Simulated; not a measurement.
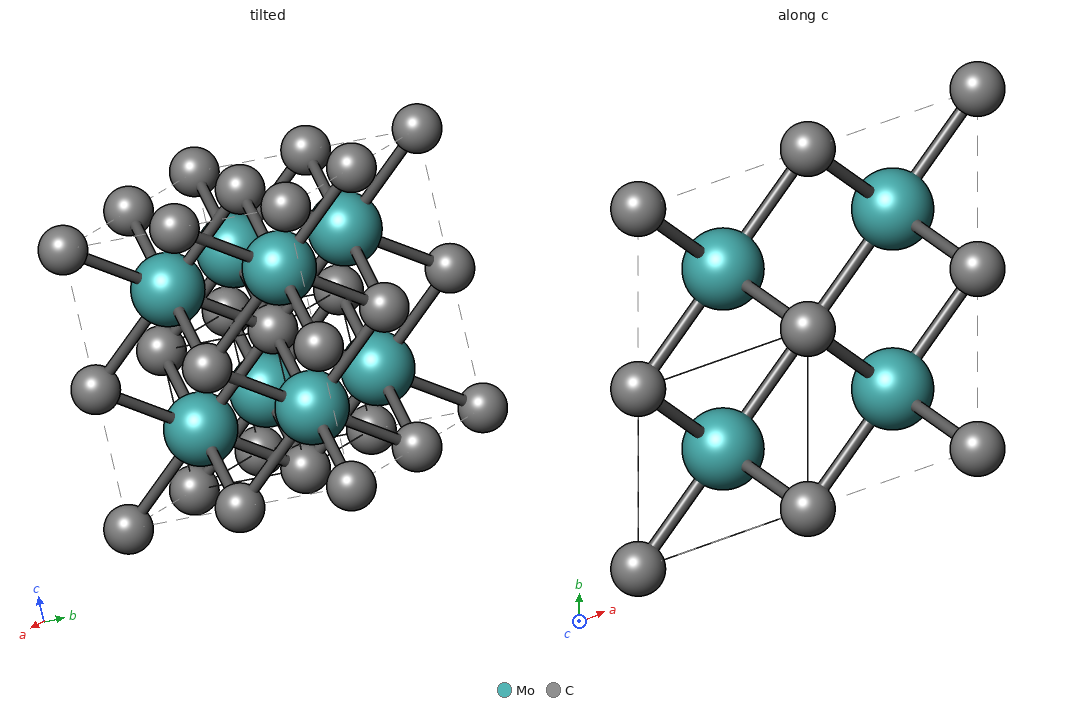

Structure drawing (ball-and-stick), viewed slightly off an axis and along the c axis. Solid lines give the simulation cell, repeated here 2×2×2 times.

The program read this input:
```yaml
crystal:
  lattice:
    - [0.0, 2.1837609104, 2.1837609104]
    - [2.1837609104, 0.0, 2.1837609104]
    - [2.1837609104, 2.1837609104, 0.0]
  atoms:
    - { symbol: Mo, position: [0.5, 0.5, 0.5] }
    - { symbol: C, position: [0.0, 0.0, 0.0] }
basis:
  ecutwfc: 420
kpoints:
  mp_grid: { grid: [14, 14, 14] }
hamiltonian:
  xc: pbe
scf:
  occupations: { method: gaussian, width: 0.15 }
output:
  forces: true
  stress: true
  eigenvalues: true
  write_density: true
  write_potential: true
  elf: true
  volumetric_format: npy
```
Run as:
```sh
dft run input.yaml --threads 1 --pin off --max-ram 2560MiB --backend cpu --events-out ev --progress --plain --runs-dir out
```

Calculation details: DFT PBE, scalar-relativistic, plane waves, PAW; a plane-wave cutoff of 420 eV, a 14×14×14 grid in reciprocal space, Gaussian smearing of 0.15 eV, no spin polarisation.

How large a gap does the method give, if there is one?

No gap: in this calculation bands cross the Fermi level.

How far is the cell from zero pressure?

The computed pressure is 0.1 GPa, close to zero.

Its origin is a structure listed in the Materials Project. Earlier steps of the study may have refined or changed the cell and positions. It went into a calculation with the program.

Run time: the PBE single point behind this (2 atoms in its input) took 2.2 s on one thread of Intel Xeon 6975P-C (Granite Rapids), with a peak memory of 0.34 GiB. The host was shared, and the program was a development build.
